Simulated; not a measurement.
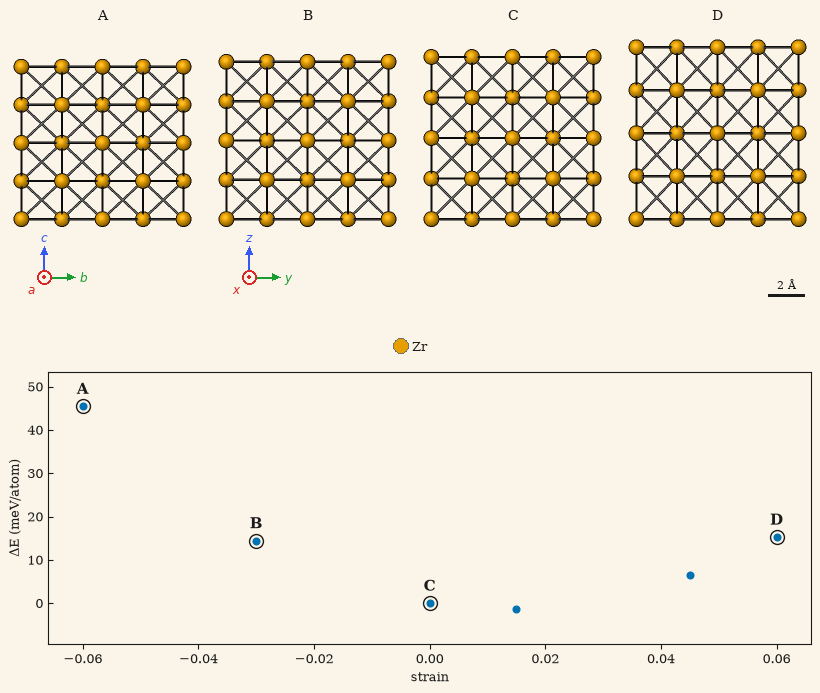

Energy scan for crystalline Zr (Fm-3m), in which the cell is strained along z alone, with the atoms kept at their fractional coordinates. x, y and z are the Cartesian axes of the input. The lettered frames are marked on the plot. Style: ball-and-stick. Shown: the conventional cell (4 times the calculation's cell), repeated 2 × 2 × 2 with one cell outlined, along the a axis. Lengths and directions refer to the drawn axes.

The calculation used DFT r2SCAN, scalar-relativistic, plane waves, PAW. Settings: plane-wave cutoff 500 eV; k-point mesh 18 × 18 × 18; occupations gaussian; smearing width 0.15 eV; no spin polarisation. Energies (free energies at the smearing named) are counted from the cell as listed in its source, which wasn't relaxed.

Q: Describe the profile.

A: Of the computed points the lowest is at the strain 0.015, −1.4 meV/atom. The end points stand at 45.5 meV/atom (−0.06) and 15.3 meV/atom (0.06). The unrelaxed reference is under a pressure of 1.5 GPa, which tilts the curve. The distortion takes the space group from Fm-3m to I4/mmm. At the strain −0.06 the cell of the drawing goes c 4.510 → 4.239 Å.

The computed points:

```csv
strain,ΔE (meV/atom)
−0.060,45.5
−0.030,14.4
0.000,0.0
0.015,−1.4
0.045,6.4
0.060,15.3
```

Time and hardware: 6 of the runs behind this (r2SCAN single point) needed 3.5 to 7.9 s of wall time each (median 7.5 s), on one thread (processor not recorded). The program was a development build.
